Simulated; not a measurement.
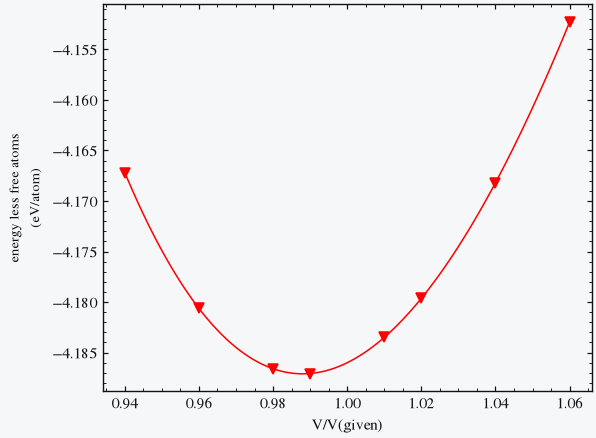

The picture above shows the energy less free atoms against V/V(given) for CuAu, space group P4/mmm (No. 123).

Starting cell:
```
Cu Au
1.0
     2.80000    0.00000    0.00000
     0.00000    2.80000    0.00000
     0.00000    0.00000    3.67000
Cu Au
1 1
Direct
  0.50000 0.50000 0.50000
  0.00000 0.00000 0.00000
```

Computed with an electronic-structure code: periodic Kohn-Sham DFT of a crystal at fixed atoms, scaled to the stated factor times the given cell; pressure positive in compression, energy less spherical unpolarised free atoms. Level: PBEsol, no spin-orbit coupling.

method all-electron LAPW; relativity scalar; k mesh 13×13×10; occupations Fermi–Dirac; smearing width 0.05 eV; basis error target 0.25 (meV/atom); nucleus Gaussian.

V(given) is 14.39 Å³/atom.

From this curve and the settings, what does the calculation give for the pressure at the same points?

The pressure falls from 9.8 GPa at V/V(given) 0.94 to −10.0 GPa at 1.06, and changes sign near 0.99.

| V/V(given) | pressure (GPa) |
| --- | --- |
| 0.94 | 9.8 |
| 0.96 | 5.3 |
| 0.98 | 1.4 |
| 0.99 | −0.4 |
| 1.01 | −3.6 |
| 1.02 | −5.0 |
| 1.04 | −7.7 |
| 1.06 | −10.0 |

Keep in mind: no spin-orbit coupling on heavy atoms; the atomic fractions, and in a volume scan the shape, are frozen while scaling, which makes layered, chain and framework solids too stiff.

Time and hardware: 7 timed runs behind this (inputs of 2 atoms) took 57 s to 1.9 min of wall time each (median 83 s), on one thread of Arm Neoverse V2 or Intel Xeon Platinum 8488C (Sapphire Rapids). Launch command: `dft run input.yaml --threads 1 --pin off --max-ram 3072MiB --backend cpu --events-out ev --progress --plain --runs-dir out`. The hosts were shared, and the program was a development build.
